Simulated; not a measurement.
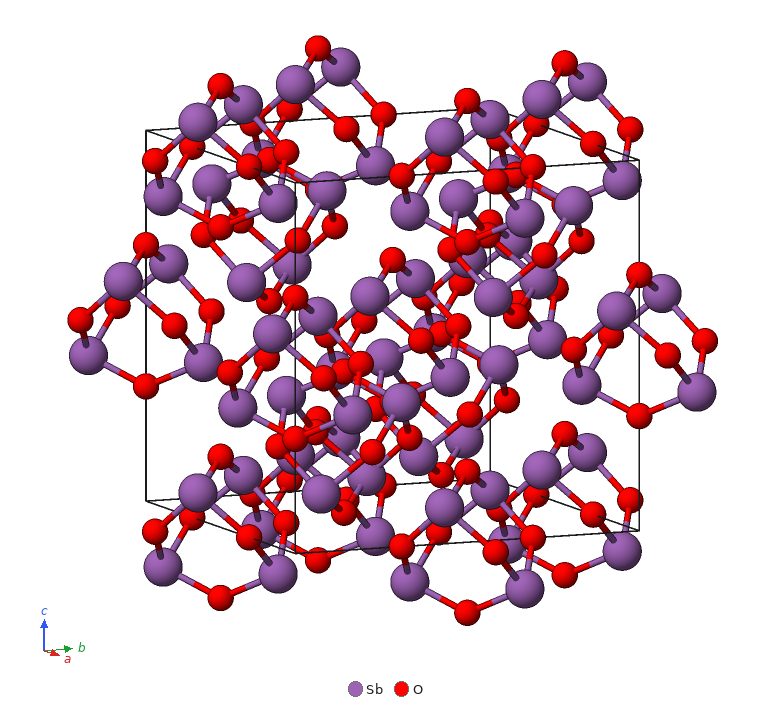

Structure drawing (ball-and-stick), viewed slightly off an axis. The frame is the conventional unit cell; atoms at its boundary are shown with their periodic copies. Finite groups of bonded atoms are drawn whole.

- The compound is Sb2O3.
- The symmetry is that of Fd-3m (No. 227), on a face-centred cubic lattice.
- One cell contains 32 Sb, 48 O, 80 atoms in all.
- Sb is linked to three O in a trigonal pyramidal arrangement. The neighbours of O are two Sb in a bent arrangement.
- The bonds build separate Sb4O6 groups.

The structure was taken from a structure as deposited in the Crystallography Open Database. The atoms were relaxed in a fixed cell with DFT, PBE, plane-wave PAW, scalar-relativistic.

The run behind this (20 atoms in its input) took 24 s of wall time on 4 threads of Arm Neoverse V2, with a peak memory of 1.2 GiB. The host was shared, so the time is rough. The program was a development build.
